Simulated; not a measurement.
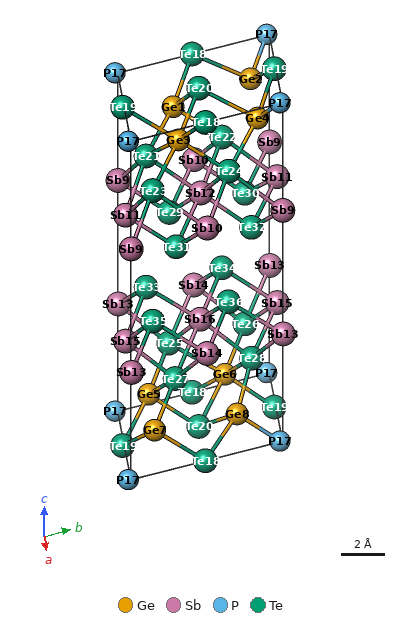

Figure 1. The structure (ball-and-stick view of the cell of the calculation, seen at an oblique angle; atoms are numbered from 1 in the order of the input). An atom can appear more than once, as a periodic image.

# What a change does: single-point calculation on Ge8Sb8Te19P

System: Ge8Sb8Te19P (defect cell, 36 atoms in the cell).
Method of run A: DFT PBE, scalar-relativistic, plane waves, PAW, spin-polarised.

The structure derives from a Materials Project entry. Text and figures count atoms from 1; the logs count them from 0 in places.

The input, run A:
```yaml
crystal:
  lattice:
    - [8.588129, 0.0, 0.0]
    - [-4.294064, 7.437538, 0.0]
    - [0.0, 0.0, 17.101346]
  atoms:
    - { symbol: Ge, position: [0.1747759868, 0.3504555283, 0.8959157843], spin: 0.2 }
    - { symbol: Ge, position: [0.144463311, 0.863554169, 0.913882464], spin: 0.2 }
    - { symbol: Ge, position: [0.67197442, 0.3421964157, 0.8992720214] }
    - { symbol: Ge, position: [0.715535507, 0.8595294353, 0.9138191879], spin: 0.2 }
    - { symbol: Ge, position: [0.3436183434, 0.1744132832, 0.1000753481], spin: 0.2 }
    - { symbol: Ge, position: [0.3402147192, 0.6777904296, 0.1013976228] }
    - { symbol: Ge, position: [0.8439988974, 0.1699886245, 0.0958430221], spin: 0.2 }
    - { symbol: Ge, position: [0.8556539532, 0.7127861431, 0.0842571826], spin: 0.2 }
    - { symbol: Sb, position: [0.000899771, 0.0019518548, 0.6823712317] }
    - { symbol: Sb, position: [0.0077475935, 0.5028781826, 0.6884009048] }
    - { symbol: Sb, position: [0.5030722676, 0.0078397814, 0.6808227611] }
    - { symbol: Sb, position: [0.4940240843, 0.5043157243, 0.6880819879] }
    - { symbol: Sb, position: [0.0034602679, 0.003838527, 0.3176009483] }
    - { symbol: Sb, position: [0.0059068898, 0.5015797728, 0.3174511373] }
    - { symbol: Sb, position: [0.5049466195, 0.007587333, 0.3089072327] }
    - { symbol: Sb, position: [0.5024358926, 0.5003149424, 0.3167997304] }
    - { symbol: P, position: [-0.0125214969, -0.0162440562, -9.47698e-05], spin: 0.2 }
    - { symbol: Te, position: [-0.005275966, 0.4913102306, -0.0007161594] }
    - { symbol: Te, position: [0.4933837766, -0.010395998, -0.0001027238] }
    - { symbol: Te, position: [0.495998794, 0.491242153, -0.0002967547] }
    - { symbol: Te, position: [0.3257801863, 0.1583341803, 0.80268697] }
    - { symbol: Te, position: [0.327574366, 0.6596666075, 0.8019290953] }
    - { symbol: Te, position: [0.8299278798, 0.1578252513, 0.8026359231] }
    - { symbol: Te, position: [0.8286358278, 0.6595903332, 0.8024820084] }
    - { symbol: Te, position: [0.1621139022, 0.3227478351, 0.1976014062] }
    - { symbol: Te, position: [0.161113844, 0.8248205426, 0.1971946629] }
    - { symbol: Te, position: [0.6634734522, 0.3205709824, 0.1947969515] }
    - { symbol: Te, position: [0.6640113656, 0.8244644266, 0.1973541612] }
    - { symbol: Te, position: [0.1617138105, 0.3262312644, 0.5834560411] }
    - { symbol: Te, position: [0.1617729271, 0.8241204943, 0.5834712745] }
    - { symbol: Te, position: [0.6623658863, 0.328129942, 0.583228751] }
    - { symbol: Te, position: [0.6601816062, 0.8247980248, 0.5835020358] }
    - { symbol: Te, position: [0.3317709807, 0.1583963019, 0.4162765549] }
    - { symbol: Te, position: [0.3311310656, 0.6583651176, 0.4161586091] }
    - { symbol: Te, position: [0.8277138836, 0.1587095876, 0.4160452944] }
    - { symbol: Te, position: [0.8300278944, 0.6579095626, 0.4170852546] }
magnetization:
  spin_polarized: true
basis:
  ecutwfc: 420
  fft_grid_basis: typed
kpoints:
  mp_grid: { grid: [3, 3, 1] }
hamiltonian:
  xc: pbe
  pseudopotentials: { kind: paw }
scf:
  occupations: { method: gaussian, width: 0.05 }
output:
  forces: true
  stress: false
  eigenvalues: true
  bader: true
  write_density: true
  volumetric_format: npy
  populations: true
```

Launched with:
```bash
dft run input.yaml --threads 8 --pin off --max-ram 16384MiB --backend cpu --events-out ev --progress --plain --runs-dir out
```

Hardware: 8 threads of AMD EPYC (Zen 3), 32 GiB of memory available, shared host.

Output, shortened to warnings, some set-up lines, iterations and results (run A):
```
WARN: the starting moments were not kept: the SCF closed with an absolute magnetisation of 1.8e-5 μB, where they sum to 1.4 μB in size (7 sites). That is at most 0.1 of that sum. Measured as dr2_m measures the in/out step, that magnetisation stands 2.8e-12 eV from none, at or under the dr2_threshold of 1.0e-7 eV: it is no larger than a step whose dr2_m would equal this threshold. The system may …
Basis set: ecut = 420 eV, 21351 PW (Γ), exchange–correlation on 120×120×240 points (8 copies of the dense FFT grid, shifted against one another)
Symmetry: 1 space group operations
k-points: 5 of 9 (time reversal used)
Initial density: superposition of atomic densities (chi_scale 0.1, normalization cell)
[...]
SCF iter   1: F=—  HF=-219614.961547 eV  |F-HF|=—  |Δ(HF+E_count)|=         —  Δρ=1.08e-2 (↑1.08e-2 ↓1.05e-2)  dr2=1.05e1  dr2_m=4.73e-1  M=0.057 μB ∫|m|=0.146 μB  β_m=0.30  …
SCF iter   2: F=—  HF=-219614.482866 eV  |F-HF|=—  |Δ(HF+E_count)|=   4.79e-1  Δρ=7.96e-3 (↑7.96e-3 ↓7.88e-3)  dr2=7.20e0  dr2_m=2.35e-1  M=0.044 μB ∫|m|=0.113 μB  β_m=0.30  …
SCF iter   3: F=—  HF=-219613.871104 eV  |F-HF|=—  |Δ(HF+E_count)|=   6.12e-1  Δρ=3.95e-3 (↑3.68e-3 ↓3.95e-3)  dr2=1.11e0  dr2_m=1.16e-1  M=0.038 μB ∫|m|=0.089 μB  β_m=0.30  …
SCF iter   4: F=—  HF=-219613.820580 eV  |F-HF|=—  |Δ(HF+E_count)|=   5.05e-2  Δρ=2.54e-3 (↑2.49e-3 ↓2.54e-3)  dr2=4.50e-1  dr2_m=5.79e-2  M=0.029 μB ∫|m|=0.069 μB  β_m=0.30  …
SCF iter   5: F=—  HF=-219613.815886 eV  |F-HF|=—  |Δ(HF+E_count)|=   4.69e-3  Δρ=1.88e-3 (↑1.85e-3 ↓1.88e-3)  dr2=6.98e-2  dr2_m=2.88e-2  M=0.022 μB ∫|m|=0.052 μB  β_m=0.30  …
[... 8 lines ...]
SCF iter  14: F=—  HF=-219613.808655 eV  |F-HF|=—  |Δ(HF+E_count)|=   1.20e-6  Δρ=1.64e-6 (↑1.59e-6 ↓1.64e-6)  dr2=2.10e-7  dr2_m=5.87e-10  M=-0.000 μB ∫|m|=0.000 μB  …
SCF iter  15: F=—  HF=-219613.808655 eV  |F-HF|=—  |Δ(HF+E_count)|=   1.11e-7  Δρ=8.64e-7 (↑8.64e-7 ↓8.29e-7)  dr2=4.20e-8  dr2_m=1.40e-9  M=0.000 μB ∫|m|=0.000 μB  β_m=0.79  …
SCF iter  16: F=—  HF=-219613.808655 eV  |F-HF|=—  |Δ(HF+E_count)|=   1.19e-8  Δρ=3.60e-7 (↑3.52e-7 ↓3.60e-7)  dr2=1.35e-8  dr2_m=5.67e-10  M=0.000 μB ∫|m|=0.000 μB  β_m=0.86 …
SCF iter  17: F=-219613.808655 eV  HF=-219613.808655 eV  |F-HF|=2.27e-9  |Δ(HF+E_count)|=   4.05e-9  Δρ=1.00e-7 (↑9.54e-8 ↓1.00e-7)  dr2=3.30e-9  dr2_m=8.00e-12  M=0.000 μB …
SCF 1 converged in 17 iterations: F = -219613.808655 eV  dr2 = 3.30e-9
WARN: the starting moments were not kept: the SCF closed with an absolute magnetisation of 1.8e-5 μB, where they sum to 1.4 μB in size (7 sites). That is at most 0.1 of that sum. Measured as dr2_m measures the in/out step, that magnetisation stands 2.8e-12 eV from none, at or under the …
SCF converged after 17 iterations
Magnetization: 0.0000 μB (270.5000 up, 270.5000 down)
Absolute magnetization: 0.0000 μB (∫|ρ↑−ρ↓|, with the PAW one-centre terms)
Spin contamination: 0.0000 ħ² per cell (⟨S²⟩ above its minimum at these occupations)
[...]
```

For run B the input was changed thus:
```diff
+total_charge: -1
```

What does this change do to the results?

The total energies belong to different systems, so their difference says nothing on which is more stable or more accurate. A gap of 0.33 eV opens on the mesh, where run A has none. The largest force goes from 0.027 to 0.067 eV/Å. A charged cell is computed with a uniform neutralising background, so its energy and pressure depend on the cell and aren't those of a real crystal. The SCF takes 16 iterations against 17.

Output, shortened to warnings, some set-up lines, iterations and results (run B):
```
WARN: the starting moments were not kept: the SCF closed with an absolute magnetisation of 4.2e-5 μB, where they sum to 1.4 μB in size (7 sites). That is at most 0.1 of that sum. Measured as dr2_m measures the in/out step, that magnetisation stands 1.6e-11 eV from none, at or under the dr2_threshold of 1.0e-7 eV: it is no larger than a step whose dr2_m would equal this threshold. The system may …
Basis set: ecut = 420 eV, 21351 PW (Γ), exchange–correlation on 120×120×240 points (8 copies of the dense FFT grid, shifted against one another)
Symmetry: 1 space group operations
k-points: 5 of 9 (time reversal used)
Initial density: superposition of atomic densities (chi_scale 0.1, normalization cell)
[...]
SCF iter   1: F=—  HF=-219606.334828 eV  |F-HF|=—  |Δ(HF+E_count)|=         —  Δρ=1.20e-2 (↑1.20e-2 ↓1.01e-2)  dr2=7.68e0  dr2_m=4.73e-1  M=0.000 μB ∫|m|=0.170 μB  β_m=0.30  …
SCF iter   2: F=—  HF=-219605.393326 eV  |F-HF|=—  |Δ(HF+E_count)|=   9.42e-1  Δρ=8.33e-3 (↑8.33e-3 ↓7.11e-3)  dr2=2.39e0  dr2_m=2.35e-1  M=0.000 μB ∫|m|=0.128 μB  β_m=0.30  …
SCF iter   3: F=—  HF=-219605.036651 eV  |F-HF|=—  |Δ(HF+E_count)|=   3.57e-1  Δρ=4.87e-3 (↑4.87e-3 ↓4.39e-3)  dr2=5.95e-1  dr2_m=1.16e-1  M=0.000 μB ∫|m|=0.100 μB  β_m=0.30  …
SCF iter   4: F=—  HF=-219605.015619 eV  |F-HF|=—  |Δ(HF+E_count)|=   2.10e-2  Δρ=3.11e-3 (↑3.11e-3 ↓2.91e-3)  dr2=1.69e-1  dr2_m=5.79e-2  M=0.000 μB ∫|m|=0.077 μB  β_m=0.30  …
SCF iter   5: F=—  HF=-219605.021621 eV  |F-HF|=—  |Δ(HF+E_count)|=   6.00e-3  Δρ=1.80e-3 (↑1.77e-3 ↓1.80e-3)  dr2=2.92e-2  dr2_m=2.88e-2  M=0.000 μB ∫|m|=0.059 μB  β_m=0.30  …
[... 7 lines ...]
SCF iter  13: F=—  HF=-219605.028676 eV  |F-HF|=—  |Δ(HF+E_count)|=   3.72e-7  Δρ=2.99e-6 (↑2.99e-6 ↓2.92e-6)  dr2=6.29e-6  dr2_m=2.40e-9  M=-0.000 μB ∫|m|=0.000 μB  β_m=0.69 …
SCF iter  14: F=—  HF=-219605.028675 eV  |F-HF|=—  |Δ(HF+E_count)|=   1.75e-7  Δρ=1.02e-6 (↑1.02e-6 ↓9.75e-7)  dr2=1.07e-7  dr2_m=3.38e-9  M=-0.000 μB ∫|m|=0.000 μB  β_m=0.76 …
SCF iter  15: F=—  HF=-219605.028675 eV  |F-HF|=—  |Δ(HF+E_count)|=   5.14e-8  Δρ=4.61e-7 (↑3.85e-7 ↓4.61e-7)  dr2=1.43e-8  dr2_m=6.73e-10  M=-0.000 μB ∫|m|=0.000 μB  …
SCF iter  16: F=-219605.028675 eV  HF=-219605.028675 eV  |F-HF|=9.31e-10  |Δ(HF+E_count)|=   9.81e-9  Δρ=1.64e-7 (↑1.64e-7 ↓1.50e-7)  dr2=1.63e-9  dr2_m=7.43e-11  M=-0.000 μB …
SCF 1 converged in 16 iterations: F = -219605.028675 eV  dr2 = 1.63e-9
WARN: the starting moments were not kept: the SCF closed with an absolute magnetisation of 4.2e-5 μB, where they sum to 1.4 μB in size (7 sites). That is at most 0.1 of that sum. Measured as dr2_m measures the in/out step, that magnetisation stands 1.6e-11 eV from none, at or under the …
SCF converged after 16 iterations
Magnetization: -0.0000 μB (271.0000 up, 271.0000 down)
Absolute magnetization: 0.0000 μB (∫|ρ↑−ρ↓|, with the PAW one-centre terms)
Spin contamination: 0.0000 ħ² per cell (⟨S²⟩ above its minimum at these occupations)
[...]
```

The two runs side by side:

| quantity | run A | run B |
| --- | --- | --- |
| outcome | converged | converged |
| free energy per atom (eV) | −6100.3836 | −6100.1397 |
| energy per atom, smearing taken to zero (eV) | −6100.3834 | −6100.1397 |
| gap on the mesh (eV) | 0.00 | 0.33 |
| net moment of the cell (μB) | 0.00 | 0.00 |
| absolute moment of the cell (μB) | 0.00 | 0.00 |
| largest force (eV/Å) | 0.027 | 0.067 |
| SCF iterations | 17 | 16 |
| irreducible k-points | 5 | 5 |
| plane waves at Γ | 21351 | 21351 |
| wall time (shared host) | 3.9 min | 3.6 min |

For both runs: Warnings: starting moments were lost or changed. For run B: The cell is charged and computed with a neutralising background, so its energy and pressure depend on the cell and aren't those of a real crystal.
